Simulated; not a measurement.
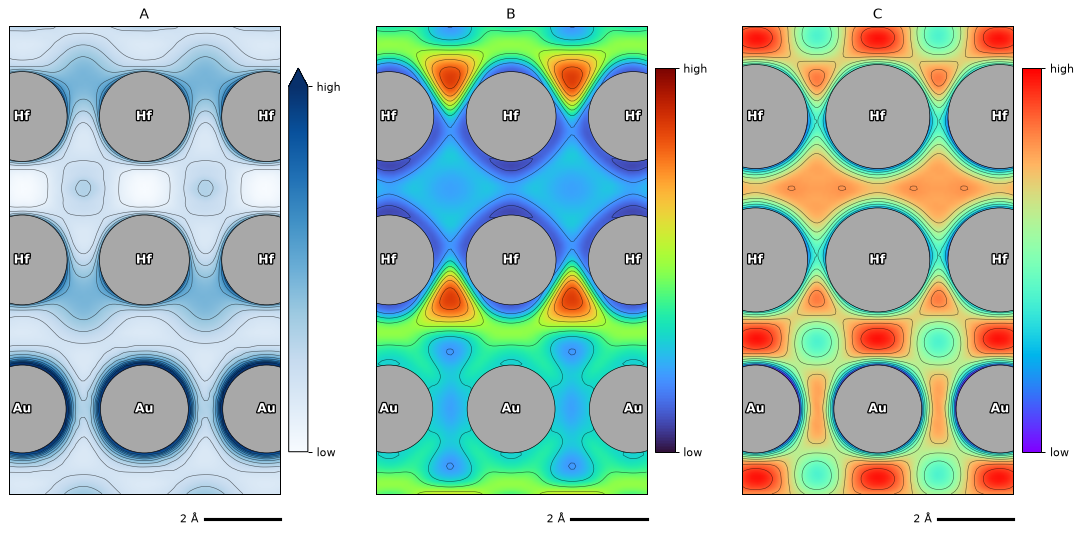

Hf2Au: 3 fields on the (010) plane of the conventional cell, with unlabelled colour scales. Grey discs cover the atomic cores.

Space group I4/mmm; computed without spin polarisation.

Theory: DFT, PAW plane waves, PBE.

### The panels show electron localisation function, electrostatic potential energy of an electron and valence pseudo-density in some order. Assign them.

Panel A: valence pseudo-density. Panel B: electron localisation function. Panel C: electrostatic potential energy of an electron (low next to the atoms, rising into the space between them). From the grid: Au–Au (3.25 Å): ρ at the midpoint is about 0.19 e/Å³; the ELF is about 0.20 at the midpoint: no localised pair shows between them. Hf–Hf (3.25 Å): ρ is about 0.18 e/Å³ halfway; the ELF is about 0.30 at the midpoint: no localised pair shows between them.

Cost: the run behind this (3 atoms in its input) needed 25 s on 2 threads of AMD EPYC 9R45 (Zen 5), with a peak memory of 0.55 GiB. The host was shared with other jobs. The program was a development build.
